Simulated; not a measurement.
Consider FeO.

Input file:

```
crystal:
  lattice:
    - [0.0, 2.1554, 2.1554]
    - [2.1554, 0.0, 2.1554]
    - [2.1554, 2.1554, 0.0]
  atoms:
    - { symbol: Fe, position: [0.0, 0.0, 0.0], spin: 3.0 }
    - { symbol: O, position: [0.5, 0.5, 0.5] }
hamiltonian:
  xc: blyp
  pseudopotentials: { kind: paw }
magnetization:
  spin_polarized: true
kpoints:
  mp_grid: { grid: [11, 11, 11] }
  band_path:
    path:
      - [[0.0, 0.0, 0.0], [0.5, 0.0, 0.5], [0.5, 0.25, 0.75], [0.375, 0.375, 0.75], [0.0, 0.0, 0.0], [0.5, 0.5, 0.5], [0.625, 0.25, 0.625], [0.5, 0.25, 0.75], [0.5, 0.5, 0.5], [0.375, 0.375, 0.75]]
      - [[0.625, 0.25, 0.625], [0.5, 0.0, 0.5]]
    npoints: 14
scf:
  occupations: { method: fermi_dirac, width: 0.05 }
  n_extra_bands: 6
output:
  forces: true
  stress: true
  eigenvalues: true
  fatbands: false
  write_density: true
  write_potential: true
  elf: true
  volumetric_format: npy
```

Launched as:

```sh
dft run input.yaml --threads 2 --pin off --max-ram 5632MiB --backend cpu --events-out ev --progress --plain --runs-dir out
```

Below, planes, directions and counts refer to the conventional cell (a = 4.31 Å, b = 4.31 Å, c = 4.31 Å, α = 90.00°, β = 90.00°, γ = 90.00°).

Space group Fm-3m; computed pressure about 7 GPa in this cell; spin-polarised.

Computed with Kohn-Sham DFT of a periodic cell, BLYP, built-in PAW.

Predict the valence pseudo-density, electron localisation function and spin density between the atoms.

Answer. Fe–O (2.16 Å): the density is about 0.4 e/Å³ at the midpoint; the ELF peaks at about 0.80 in the valence shell of O, 0.6 Å from its nucleus, and is about 0.15 at the midpoint (no shared electron pair shows on this line).
The largest spin moments sit on Fe: +3.4 μB (×4) in one cell of 8 atoms, with smaller moments on O (up to +0.34 μB): parallel main moments, as the calculation's own cell holds one site of this kind. The cell of the calculation (2 atoms) carries 4.0 μB of net spin moment.

Does the calculation make it a metal, or give it a gap?

Answer. It has no gap at the Fermi level in this calculation; for some compounds with open d or f shells that is a failure of the functional, or of the magnetic order tried, and not a property.

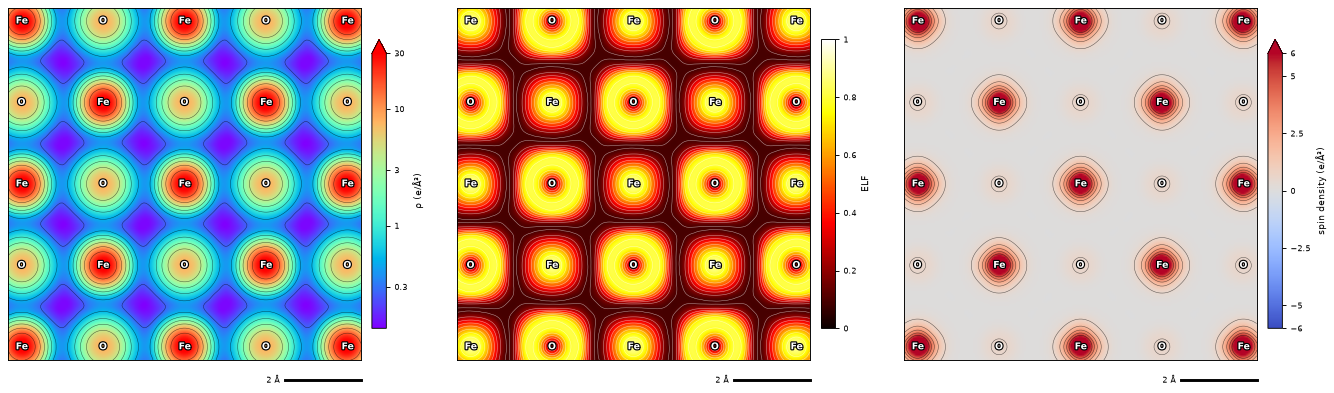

Computed valence pseudo-density, electron localisation function and spin density on the (100) plane of the conventional cell, in this order. 

The BLYP band structure behind this (2 atoms in its input) took 4.2 s (wall time) on 2 threads of Intel Xeon Platinum 8259CL (Skylake/Cascade Lake), with a peak memory of 0.38 GiB. The host was shared, so the time is rough. The program was a development build.
